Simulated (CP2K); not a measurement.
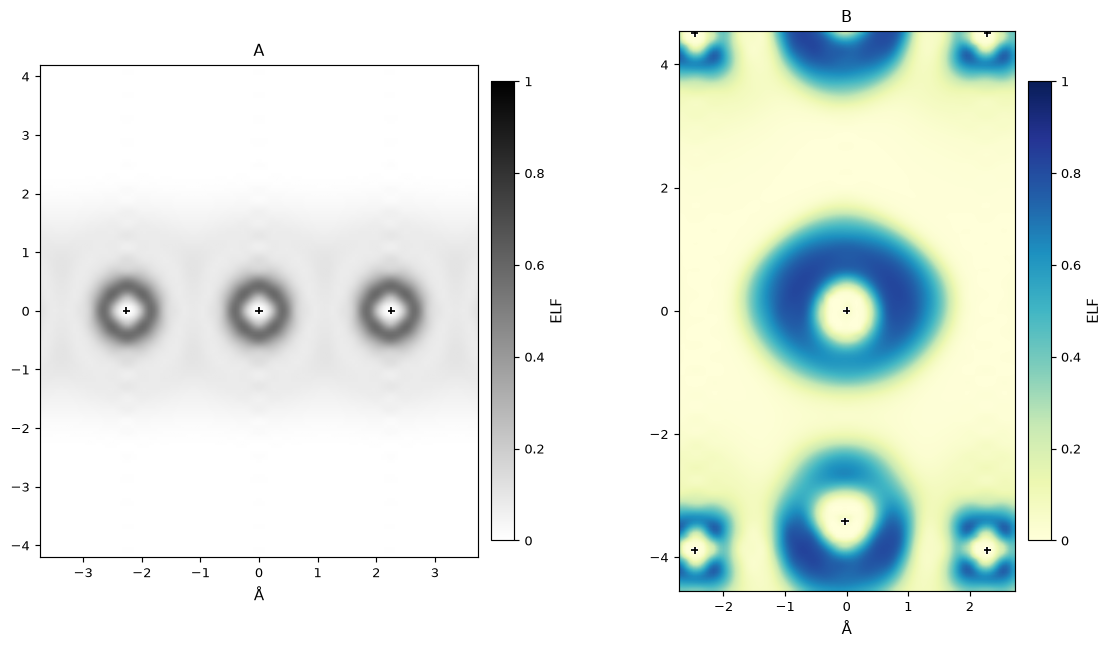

The ELF of the up spins of 2 systems, each on a plane through atoms (crosses mark nuclei in the plane).

These are results of CP2K, Kohn-Sham DFT of a periodic cell, PBE, GTH-PBE with UZH-TZVP basis (short-range sets on d metals), not measurements.

System 1: Ni, the (010) plane of the calculation cell, a cut from vacuum to vacuum. Spin-polarised.

System 2: CrSBr, the (100) plane of the conventional cell. Space group P1; a structure from a database of computed crystals, not necessarily the ambient phase; changed on purpose from its base cell (atoms moved at random by about 0.05 A); not relaxed (largest force 0.8 eV/Å); spin-polarised.

Match each panel to its system.

Panel A is system 1, Ni: the plane holds Ni. Ni–Ni (2.26 Å): the ELF is about 0.10 at the midpoint. Panel B is system 2, CrSBr: the plane holds Br, Cr and S. Cr–S (2.36 Å): the ELF peaks at about 0.75 in the valence shell of S, 0.8 Å from its nucleus, and is about 0.25 at the midpoint.

Time and hardware: of two timed runs behind this, the shorter took 64 s of wall time and the longer 1.9 min, on 2 to 3 threads or MPI ranks of Arm Neoverse N1 or Arm Neoverse V2. Among them: PBE single point, 1.9 min on 3 MPI ranks. The hosts were shared with other jobs.
